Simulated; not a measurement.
N: several calculations on one system

### Relaxation

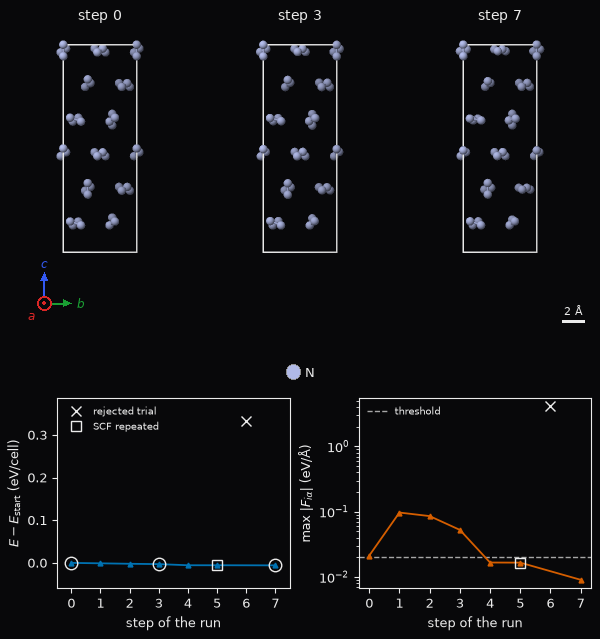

Frames of a relaxation of a defect cell of composition N, marked on the history of the run. The picture is a ball-and-stick view of the conventional cell (3 times the calculation's cell) (origin shifted), seen along the a axis. Lengths and directions refer to the drawn axes.

Case: N vacancy after atom 11 has jumped, atoms relaxed.

All numbers below come from DFT PBE+D3(BJ), scalar-relativistic, plane waves, PAW. Settings: plane-wave cutoff 420 eV; k-point mesh 4 × 4 × 4; occupations gaussian; smearing width 0.05 eV; no spin polarisation; atoms relaxed in a fixed cell; force threshold 0.02 eV/Å; at most 50 steps.

Q: What happens along the run?

A: The largest move is that of an N atom, 0.18 Å along −c. The cell doesn't change. After 5 accepted moves (7 points after the start) the energy has fallen by 5.8 meV per cell of the calculation. The largest force component goes from 0.021 to 0.0091 eV/Å. The line search rejected the trial step at point 6 of the run, counted from 0. 1 step only repeated the SCF at the same geometry. The forces were under the threshold at step 4 (counted from 0), but the run went on from there. The run took 33 s on 4 threads of Intel(R) Xeon(R) 6975P-C (Granite Rapids) (shared host), peak memory 0.88 GiB. From step 0 to 3: an N atom moves most (0.06 Å), energy −2.9 meV per cell of the calculation. From step 3 to 7: an N atom moves most (0.12 Å), energy −2.9 meV per cell of the calculation.

```
step  E − E(0), meV/atom  largest force component, eV/Å                         note
   0                0.00                         0.0213                             
   1               -0.07                         0.0972                             
   2               -0.14                         0.0857                             
   3               -0.19                         0.0527                             
   4               -0.37                         0.0167                             
   5               -0.37                         0.0166  same geometry, SCF repeated
   6               22.20                         4.1024                     rejected
   7               -0.38                         0.0091
```

Limits of the set-up: the cell has an odd number of electrons but was run without spin polarisation; the periodic images lie only 8.1 Å apart, so the values are limited by the cell's size.

### Relaxation

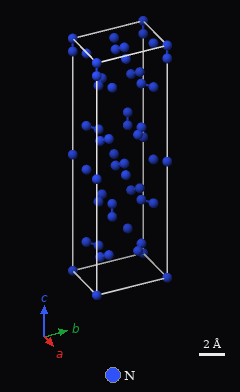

This is the input geometry for a relaxation of a defect cell of composition N. A ball-and-stick model of the conventional cell (3 times the calculation's cell) (origin shifted), seen slightly off an axis. Lengths and directions refer to the drawn axes.

Case: N vacancy, atoms relaxed.

All numbers below come from an electronic-structure code, DFT PBE+D3(BJ), scalar-relativistic, plane waves, PAW.

Input file:
```yaml
crystal:
  lattice:
    - [-5.6998369331, 5.6998369331, 0.0]
    - [0.0, 5.6998369331, -5.6998369331]
    - [-5.6998369331, 0.0, -5.6998369331]
  atoms:
    - { symbol: "N", position: [0.0278902595, 0.0278902595, 0.9163292216] }
    - { symbol: "N", position: [0.0278902595, 0.9163292216, 0.5278902595] }
    - { symbol: "N", position: [0.5278902595, 0.4163292216, 0.0278902595] }
    - { symbol: "N", position: [0.9163292216, 0.5278902595, 0.5278902595] }
    - { symbol: "N", position: [0.4163292216, 0.0278902595, 0.0278902595] }
    - { symbol: "N", position: [0.5278902595, 0.0278902595, 0.5278902595] }
    - { symbol: "N", position: [0.0278902595, 0.5278902595, 0.0278902595] }
    - { symbol: "N", position: [0.9721010871, 0.9721010871, 0.0836967387] }
    - { symbol: "N", position: [0.4721010871, 0.4721010871, 0.5836967387] }
    - { symbol: "N", position: [0.4721010871, 0.5836967387, 0.9721010871] }
    - { symbol: "N", position: [0.9721010871, 0.0836967387, 0.4721010871] }
    - { symbol: "N", position: [0.5836967387, 0.9721010871, 0.9721010871] }
    - { symbol: "N", position: [0.0836967387, 0.4721010871, 0.4721010871] }
    - { symbol: "N", position: [0.9721010871, 0.4721010871, 0.9721010871] }
    - { symbol: "N", position: [0.4721010871, 0.9721010871, 0.4721010871] }
basis:
  ecutwfc: 420
kpoints:
  mp_grid: { grid: [4, 4, 4] }
hamiltonian:
  xc: pbe
  dispersion: d3bj
scf:
  occupations: { method: gaussian, width: 0.05 }
output:
  forces: true
  stress: true
  eigenvalues: true
  write_density: true
  write_potential: true
  elf: true
  volumetric_format: npy
relax:
  adjacent_minimum: "off"
  f_tol: 0.02
  max_steps: 50
```

Command:
```bash
dft run input.yaml --threads 4 --pin off --max-ram 9216MiB --backend cpu --events-out ev --progress --plain --runs-dir out
```

Q: Predict the outcome.

A: N9 moves most: 0.24 Å along −c. The lattice vectors keep their values. The energy falls by 6.3 meV per cell of the calculation in 8 accepted moves (12 points after the start). Largest force component: 0.022 eV/Å at the start, 0.0041 eV/Å at the end. The line search rejected the trial steps at points 6, 8, 11 of the run, counted from 0. 1 step only repeated the SCF at the same geometry. The forces were under the threshold at step 4 (counted from 0), but the run went on from there. The run took 61 s on 4 threads of Intel(R) Xeon(R) 6975P-C (Granite Rapids), on a shared host, peak memory 0.85 GiB.

The end point in the same view:

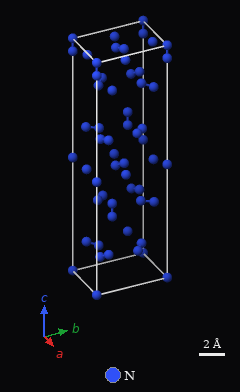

Limits of the set-up: the cell has an odd number of electrons but was run without spin polarisation; the periodic images lie only 8.1 Å apart, so the values are limited by the cell's size.

### Vacancy jump

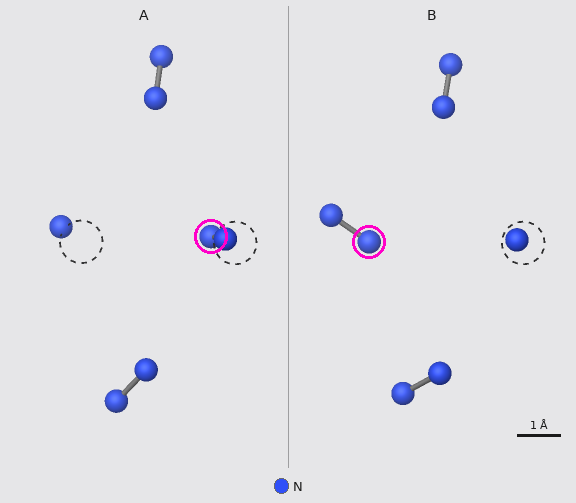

A vacancy jump of nitrogen in N (Pa-3 phase), in a neutral cell with 15 atoms, whose images lie 8.1 Å apart. One frame is the relaxed vacancy; in the other the neighbouring N atom (ringed) was set half-way along its jump of 3.61 Å and all atoms were relaxed in the symmetry of that start. Dashed circles mark empty sites. Style: ball-and-stick. Shown: the slice 3.8 Å thick through the jump, out to 4.6 Å from its middle, across the jump.

Computed with DFT PBE+D3(BJ), scalar-relativistic, plane waves, PAW. Settings: plane-wave cutoff 420 eV; k-point mesh 4 × 4 × 4; occupations gaussian; smearing width 0.05 eV; no spin polarisation; atoms relaxed in a fixed cell; force threshold 0.02 eV/Å.

Question: Which frame is the half-way one, and how far apart are the two in energy?

Answer: Frame A is the half-way start after relaxation. It lies 0.00 eV above the relaxed vacancy. The atom slides 0.34 of the jump length along the path, so the half-way point isn't stationary and this energy isn't the barrier. There it has 1 N as nearest neighbours, the closest at 1.10 Å. Both cells are metallic on the mesh.

Limits of the set-up: the cell has an odd number of electrons but was run without spin polarisation; the periodic images lie only 8.1 Å apart, so the values are limited by the cell's size.
